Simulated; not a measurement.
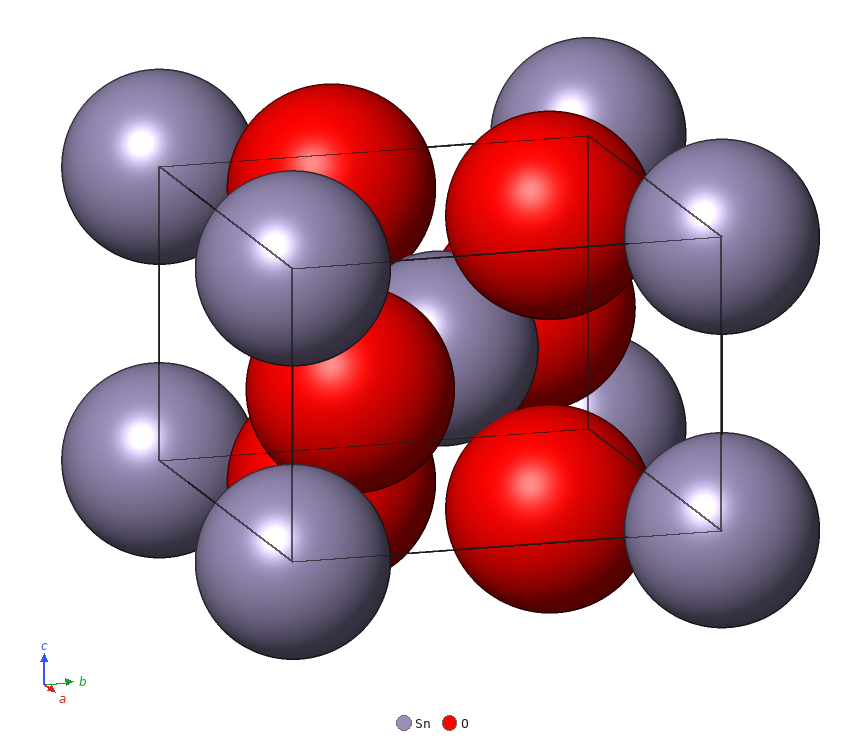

Drawn in the space-filling manner and seen slightly off an axis. The conventional unit cell is drawn as a box.

SnO₂, rutile, space group P4_2/mnm (No. 136), a = 4.761 Å, b = 4.761 Å, c = 3.200 Å, α = 90.00°, β = 90.00°, γ = 90.00°. Provenance: a structure listed in the Materials Project. Earlier steps of the study may have refined or changed the cell and positions. The program was used for an electronic-structure calculation on it.

This one geometry was computed with an electronic-structure code (DFT, plane waves, PAW) at five levels of theory: PBE0, HSE06, r2SCAN, PBE with spin-orbit coupling and PBE. It was relaxed beforehand with r2SCAN.

Q: Which level gives the highest pressure at this volume, and what does that say about its equilibrium volume?

A: Highest: PBE with spin-orbit coupling (7.7 GPa) and PBE (7.7 GPa), which points to the largest equilibrium volume. Lowest, with the smallest volume: PBE0 (-1.6 GPa) and HSE06 (-1.4 GPa). Levels within 0.5 GPa of each other can't be told apart.

Q: How does the band gap change with the level of theory?

A: PBE: a gap of 1.10 eV, direct; PBE with spin-orbit coupling: a gap of 1.10 eV, direct; r2SCAN: a gap of 1.77 eV, direct; HSE06: a gap of 2.84 eV, direct; PBE0: a gap of 3.56 eV, direct.

Q: Collect the results in a table.

A:
| level | cutoff (eV) | k-mesh of the run's cell | gap (eV) | pressure (GPa) |
| --- | --- | --- | --- | --- |
| PBE0 | 420 | 4×4×4 | 3.56 | -1.6 |
| HSE06 | 420 | 4×4×4 | 2.84 | -1.4 |
| r2SCAN | 500 | 6×6×8 | 1.77 | 0.0 |
| PBE with spin-orbit coupling | 420 | 6×6×8 | 1.10 | 7.7 |
| PBE | 420 | 6×6×8 | 1.10 | 7.7 |

Gaps are taken on the k-mesh, the band path or extra points of each run.

Cost: 5 timed runs behind this (inputs of 6 atoms) took 3.1 to 43 s of wall time each (median 17 s), on 4 threads of Arm Neoverse V1. For example: PBE band structure, 3.1 s; r2SCAN single point, 5.2 s; PBE0 single point, 41 s; HSE06 single point, 43 s. Launch command: `dft run input.yaml --threads 4 --pin off --max-ram 6451MiB --backend cpu --events-out ev --progress --plain --runs-dir out`. Each time covers all that its run computed. The hosts were shared with other jobs. The program was a development build.
